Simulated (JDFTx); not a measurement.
# Hf (Fm-3m) in JDFTx: convergence with cutoff

Aim: find how far cutoff must go before the results for Hf settle, at PBEsol. This setting moves, with any that are tied to it; all else stays.

Program: JDFTx 1.7.0 (patched build). These are calculated values, not measurements. Logs are shortened: lines on timing, memory, paths and dates and some standing lists are left out, and cuts for length are marked. The log counts tension as positive stress, the text compression.

### 1 The crystal as given

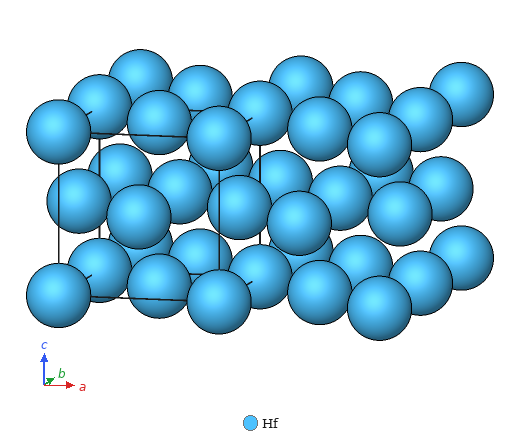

The structure, seen slightly off an axis (hafnium blue).

This isn't the form of Hf at room conditions, which is hcp.

### 2 With cutoff 326.537 eV

File Hf.in:

```
lattice \
    0.0000000000     4.1951919967     4.1951919967 \
    4.1951919967     0.0000000000     4.1951919967 \
    4.1951919967     4.1951919967     0.0000000000
coords-type Lattice
ion Hf     0.0000000000     0.0000000000     0.0000000000 1

ion-species pseudo/Hf.upf
elec-cutoff 12
elec-ex-corr gga-PBEsol
kpoint-folding 10 10 10
elec-smearing Fermi 0.0018374661
elec-n-bands 11
electronic-SCF nIterations 100 energyDiffThreshold 1e-09
electronic-minimize nIterations 30 energyDiffThreshold 1e-7
converge-empty-states yes
forces-output-coords Cartesian

dump-name run.$VAR
dump End Ecomponents EigStats BandEigs Kpoints Forces Stress
```

Potentials or basis: PseudoDojo-SR-PBEsol-0.4.1-standard.

The run is started by

```sh
$ jdftx -c 1 -i Hf.in -o Hf.out
```

Wall time 3.5 s (1 thread of Arm Neoverse V2, shared host); peak memory 0.04 GiB.

What came out:

```
Free energy            : -1361.5815 eV
Pressure               : -42.0 GPa
Band gap on the k mesh : none (metal or under the smearing width)
```

### 3 With cutoff 380.959 eV

Hf.in: that of step 2 with these lines changed.

```diff
@@ -8,3 +8,3 @@
 ion-species pseudo/Hf.upf
-elec-cutoff 12
+elec-cutoff 14
 elec-ex-corr gga-PBEsol
```

Potentials or basis: PseudoDojo-SR-PBEsol-0.4.1-standard.

The run is started by

```sh
$ jdftx -c 1 -i Hf.in -o Hf.out
```

Run time: 3.8 s. Hardware: 1 thread of Arm Neoverse V2, shared host; peak memory 0.04 GiB.

What came out:

* Free energy: -1362.7209 eV
* Pressure: -32.2 GPa
* Band gap on the k mesh: none (metal or under the smearing width)

### 4 With cutoff 462.594 eV

Hf.in: that of step 3 with these lines changed.

```diff
@@ -8,3 +8,3 @@
 ion-species pseudo/Hf.upf
-elec-cutoff 14
+elec-cutoff 17
 elec-ex-corr gga-PBEsol
```

The run is started by

```sh
$ jdftx -c 1 -i Hf.in -o Hf.out
```

It took 10 s on 1 thread of Arm Neoverse V2, shared host; peak memory 0.04 GiB.

What came out:

```yaml
Free_energy: -1363.6634 eV
Pressure: -17.5 GPa
Band_gap_on_the_k_mesh: none (metal or under the smearing width)
```

### 5 With cutoff 544.228 eV

Hf.in: that of step 4 with these lines changed.

```diff
@@ -8,3 +8,3 @@
 ion-species pseudo/Hf.upf
-elec-cutoff 17
+elec-cutoff 20
 elec-ex-corr gga-PBEsol
```

The run is started by

```sh
$ jdftx -c 1 -i Hf.in -o Hf.out
```

It took 9.8 s on 1 thread of Arm Neoverse V2, shared host; peak memory 0.05 GiB.

What came out:

```yaml
Free_energy: -1364.0234 eV
Pressure: -7.5 GPa
Band_gap_on_the_k_mesh: none (metal or under the smearing width)
```

### 6 With cutoff 625.862 eV

Hf.in: that of step 5 with these lines changed.

```diff
@@ -8,3 +8,3 @@
 ion-species pseudo/Hf.upf
-elec-cutoff 20
+elec-cutoff 23
 elec-ex-corr gga-PBEsol
```

Potentials or basis: PseudoDojo-SR-PBEsol-0.4.1-standard.

The run is started by

```sh
$ jdftx -c 1 -i Hf.in -o Hf.out
```

It took 15 s on 1 thread of Arm Neoverse V2, shared host; peak memory 0.05 GiB.

What came out:

| Quantity | Value |
| --- | --- |
| Free energy | -1364.1265 eV |
| Pressure | -3.0 GPa |
| Band gap on the k mesh | none (metal or under the smearing width) |

### 7 With cutoff 707.496 eV

Hf.in: that of step 6 with these lines changed.

```diff
@@ -8,3 +8,3 @@
 ion-species pseudo/Hf.upf
-elec-cutoff 23
+elec-cutoff 26
 elec-ex-corr gga-PBEsol
```

The run is started by

```sh
$ jdftx -c 1 -i Hf.in -o Hf.out
```

It took 17 s on 1 thread of Arm Neoverse V2, shared host; peak memory 0.06 GiB.

Results (log left out):

| Quantity | Value |
| --- | --- |
| Free energy | -1364.1475 eV |
| Pressure | -1.5 GPa |
| Band gap on the k mesh | none (metal or under the smearing width) |

### 8 With cutoff 789.13 eV

Hf.in: that of step 7 with these lines changed.

```diff
@@ -8,3 +8,3 @@
 ion-species pseudo/Hf.upf
-elec-cutoff 26
+elec-cutoff 29
 elec-ex-corr gga-PBEsol
```

The run is started by

```sh
$ jdftx -c 1 -i Hf.in -o Hf.out
```

It took 17 s on 1 thread of Arm Neoverse V2, shared host; peak memory 0.07 GiB.

It converged, with:

```
Free energy            : -1364.1497 eV
Pressure               : -1.3 GPa
Band gap on the k mesh : none (metal or under the smearing width)
```

### 9 With cutoff 897.976 eV

Hf.in: that of step 8 with these lines changed.

```diff
@@ -8,3 +8,3 @@
 ion-species pseudo/Hf.upf
-elec-cutoff 29
+elec-cutoff 33
 elec-ex-corr gga-PBEsol
```

Potentials or basis: PseudoDojo-SR-PBEsol-0.4.1-standard.

The run is started by

```sh
$ jdftx -c 1 -i Hf.in -o Hf.out
```

Run time: 18 s. Hardware: 1 thread of Arm Neoverse V2, shared host; peak memory 0.07 GiB.

Results (log left out):

| Quantity | Value |
| --- | --- |
| Free energy | -1364.1499 eV |
| Pressure | -1.3 GPa |
| Band gap on the k mesh | none (metal or under the smearing width) |

### 10 With cutoff 1061.24 eV

Hf.in: that of step 9 with these lines changed.

```diff
@@ -8,3 +8,3 @@
 ion-species pseudo/Hf.upf
-elec-cutoff 33
+elec-cutoff 39
 elec-ex-corr gga-PBEsol
```

Potentials or basis: PseudoDojo-SR-PBEsol-0.4.1-standard.

The run is started by

```sh
$ jdftx -c 1 -i Hf.in -o Hf.out
```

Output:

```text
*************** JDFTx 1.7.0 (patched build) ***************

Input parsed successfully to the following command list (including defaults):
[... the input with its defaults ...]

---------- Setting up symmetries ----------

Found 48 point-group symmetries of the bravais lattice
Found 48 space-group symmetries with basis
Applied RMS atom displacement 0 bohrs to make symmetries exact.

---------- Initializing the Grid ----------
R =
[            0      4.19519      4.19519  ]
[      4.19519            0      4.19519  ]
[      4.19519      4.19519            0  ]
unit cell volume = 147.668
G =
[  -0.748856   0.748856   0.748856  ]
[   0.748856  -0.748856   0.748856  ]
[   0.748856   0.748856  -0.748856  ]
Minimum fftbox size, Smin = [  36  36  36  ]
Chosen fftbox size, S = [  36  36  36  ]

---------- Exchange Correlation functional ----------
Initalized PBEsol GGA exchange.
Initalized PBEsol GGA correlation.

---------- Setting up pseudopotentials ----------
Width of ionic core gaussian charges (only for fluid interactions / plotting) set to 0

Reading pseudopotential file 'pseudo/Hf.upf':
  'Hf' pseudopotential, 'PBESOL' functional
  Generated using ONCVPSP code by D. R. Hamann
  12 valence electrons, 4 orbitals, 8 projectors, 1001 radial grid points, with lMax = 3
    5S    l: 0   occupation:  2.0   eigenvalue: -2.463722
    5P    l: 1   occupation:  6.0   eigenvalue: -1.307898
    5D    l: 2   occupation:  2.0   eigenvalue: -0.099752
    6S    l: 0   occupation:  2.0   eigenvalue: -0.188562
  Core radius for overlap checks: 2.38 bohrs.

Initialized 1 species with 1 total atoms.

Folded 1 k-points by 10x10x10 to 1000 k-points.

---------- Setting up k-points, bands, fillings ----------
Reduced to 47 k-points under symmetry.
Computing the number of bands and number of electrons
Calculating initial fillings.
nElectrons:  12.000000   nBands: 11   nStates: 47

----- Setting up reduced wavefunction bases (one per k-point) -----
average nbasis = 1718.801 , ideal nbasis = 1717.815

---------- Setting up ewald sum ----------
Optimum gaussian width for ewald sums = 2.138721 bohr.
Real space sum over 2197 unit cells with max indices [  6  6  6  ]
Reciprocal space sum over 2197 terms with max indices [  6  6  6  ]

---------- Allocating electronic variables ----------
Initializing wave functions:  linear combination of atomic orbitals
Note: number of bands (11) exceeds available atomic orbitals (10)
Hf pseudo-atom occupations:   s ( 2 2 )  p ( 6 )  d ( 2 )
	FillingsUpdate:  mu: +0.559638485  nElectrons: 12.000000
LCAOMinimize: Iter:   0  F: -50.1071606673870136  |grad|_K:  5.809e-05  alpha:  1.000e+00
	FillingsUpdate:  mu: +0.559803855  nElectrons: 12.000000
LCAOMinimize: Iter:   1  F: -50.1071692206557344  |grad|_K:  1.883e-06  alpha:  8.918e-01  linmin: -1.596e-03  cgtest:  3.184e-02
	FillingsUpdate:  mu: +0.559800881  nElectrons: 12.000000
LCAOMinimize: Iter:   2  F: -50.1071692303627287  |grad|_K:  7.049e-08  alpha:  9.626e-01  linmin:  2.018e-04  cgtest: -1.412e-03
	FillingsUpdate:  mu: +0.559801071  nElectrons: 12.000000
LCAOMinimize: Iter:   3  F: -50.1071692303738132  |grad|_K:  3.144e-09  alpha:  9.162e-01  linmin:  7.469e-04  cgtest: -1.507e-02
LCAOMinimize: Converged (|Delta F|<1.000000e-06 for 2 iters).

-------- Electronic minimization -----------
Will mix electronic density at each iteration.
	FillingsUpdate:  mu: +0.559801071  nElectrons: 12.000000
	FillingsUpdate:  mu: +0.544501136  nElectrons: 12.000000
SCF: Cycle:  0   F: -50.130359801288854   dF: -2.319e-02   |Residual|: 3.885e-02   |deigs|: 5.794e-02
	FillingsUpdate:  mu: +0.541508690  nElectrons: 12.000000
SCF: Cycle:  1   F: -50.131323566107355   dF: -9.638e-04   |Residual|: 2.022e-02   |deigs|: 9.252e-03
	FillingsUpdate:  mu: +0.538726809  nElectrons: 12.000000
SCF: Cycle:  2   F: -50.131591775948316   dF: -2.682e-04   |Residual|: 3.937e-03   |deigs|: 8.303e-03
	FillingsUpdate:  mu: +0.539335495  nElectrons: 12.000000
SCF: Cycle:  3   F: -50.131592321089826   dF: -5.451e-07   |Residual|: 2.313e-03   |deigs|: 2.084e-03
	FillingsUpdate:  mu: +0.539028243  nElectrons: 12.000000
SCF: Cycle:  4   F: -50.131597269218155   dF: -4.948e-06   |Residual|: 2.533e-04   |deigs|: 9.620e-04
	FillingsUpdate:  mu: +0.538957468  nElectrons: 12.000000
SCF: Cycle:  5   F: -50.131597061498745   dF: +2.077e-07   |Residual|: 6.627e-04   |deigs|: 2.914e-04
	FillingsUpdate:  mu: +0.539011362  nElectrons: 12.000000
SCF: Cycle:  6   F: -50.131597322618873   dF: -2.611e-07   |Residual|: 4.146e-05   |deigs|: 2.175e-04
	FillingsUpdate:  mu: +0.539010975  nElectrons: 12.000000
SCF: Cycle:  7   F: -50.131597332120847   dF: -9.502e-09   |Residual|: 3.118e-05   |deigs|: 1.997e-05
	FillingsUpdate:  mu: +0.539010648  nElectrons: 12.000000
SCF: Cycle:  8   F: -50.131597334175517   dF: -2.055e-09   |Residual|: 2.626e-05   |deigs|: 1.567e-05
	FillingsUpdate:  mu: +0.539008653  nElectrons: 12.000000
SCF: Cycle:  9   F: -50.131597334038148   dF: +1.374e-10   |Residual|: 3.746e-05   |deigs|: 1.496e-05
	FillingsUpdate:  mu: +0.539017811  nElectrons: 12.000000
SCF: Cycle: 10   F: -50.131597334240219   dF: -2.021e-10   |Residual|: 4.759e-05   |deigs|: 5.255e-05
	FillingsUpdate:  mu: +0.539015643  nElectrons: 12.000000
SCF: Cycle: 11   F: -50.131597334836080   dF: -5.959e-10   |Residual|: 4.784e-05   |deigs|: 3.038e-05
SCF: Converged (|Delta E|<1.000000e-09 for 2 iters).

Setting wave functions to eigenvectors of Hamiltonian
Converging empty states (this may take a while): |deigs|: 6.499e-05

# Stress tensor in Cartesian coordinates [Eh/a0^3]:
[   4.3428e-05            0            0  ]
[            0   4.3428e-05            0  ]
[            0            0   4.3428e-05  ]

# Ionic positions in lattice coordinates:
ion Hf   0.000000000000000   0.000000000000000   0.000000000000000 1

# Forces in Cartesian coordinates:
force Hf  -0.000000000000000   0.000000000000000  -0.000000000000000 1

# Energy components:
   Eewald =      -39.3438571578921312
       EH =        6.9683952115635712
     Eloc =      -26.9658796794764548
      Enl =        2.6164022835869480
      Exc =      -14.1523690534822340
 Exc_core =        6.2477060291154105
       KE =       14.4984102906583630
-------------------------------------
     Etot =      -50.1311920759265277
       TS =        0.0004052589095494
-------------------------------------
        F =      -50.1315973348360799

IonicMinimize: Iter:   0  F: -50.131597334836080  |grad|_K:  0.000e+00
IonicMinimize: Converged (|grad|_K<1.000000e-04).

#--- Lowdin population analysis ---
# oxidation-state Hf +0.067

Dumping 'run.eigStats' ...
	eMin: -1.726370 at state 0 ( [ +0.000000 +0.000000 +0.000000 ] spin 0 )
	HOMO: +0.538284 at state 3 ( [ +0.000000 +0.000000 +0.300000 ] spin 0 )
	mu  : +0.539011
	LUMO: +0.539744 at state 13 ( [ +0.000000 +0.100000 -0.200000 ] spin 0 )
	eMax: +1.084918 at state 15 ( [ +0.000000 +0.200000 +0.200000 ] spin 0 )
	HOMO-LUMO gap: +0.001460
	Optical gap  : +0.018866 at state 20 ( [ +0.000000 +0.200000 -0.300000 ] spin 0 )
Done!
```

Wall time 32 s (1 thread of Arm Neoverse V2, shared host); peak memory 0.09 GiB.

What came out:

```
Free energy            : -1364.1503 eV
Pressure               : -1.3 GPa
Band gap on the k mesh : none (metal or under the smearing width)
```

### 11 Summary

| cutoff | energy less the tightest run, at zero smearing (meV/atom) | pressure (GPa) | SCF cycles | CPU time (s) | peak memory (GiB) |
| --- | --- | --- | --- | --- | --- |
| 326.537 eV | 2568.45 | -41.97 | 9 | 3.5 | 0.04 |
| 380.959 eV | 1429.18 | -32.16 | 9 | 3.8 | 0.04 |
| 462.594 eV | 486.80 | -17.46 | 14 | 10 | 0.04 |
| 544.228 eV | 126.83 | -7.49 | 11 | 9.8 | 0.05 |
| 625.862 eV | 23.71 | -2.98 | 11 | 15 | 0.05 |
| 707.496 eV | 2.79 | -1.53 | 12 | 17 | 0.06 |
| 789.13 eV | 0.58 | -1.30 | 12 | 17 | 0.07 |
| 897.976 eV | 0.33 | -1.30 | 12 | 18 | 0.07 |
| 1061.24 eV | 0.00 | -1.28 | 12 | 32 | 0.09 |

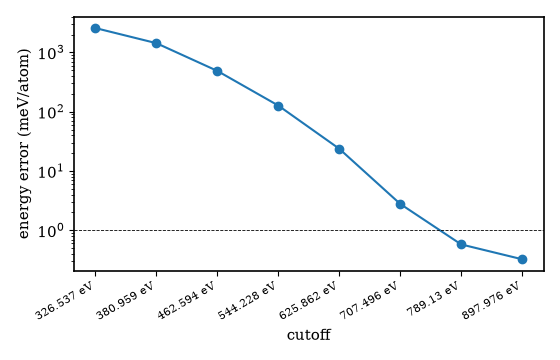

Size of the energy error against the tightest run, which is left out; errors under 0.01 meV/atom are drawn at 0.01, and the dashed line marks 1 meV/atom.

Against the tightest run, the energy stays within 1 meV/atom from 789.13 eV on; the pressure stays within 0.1 GPa from 789.13 eV on. The tightest run that finished is the yardstick and may itself not be fully converged.
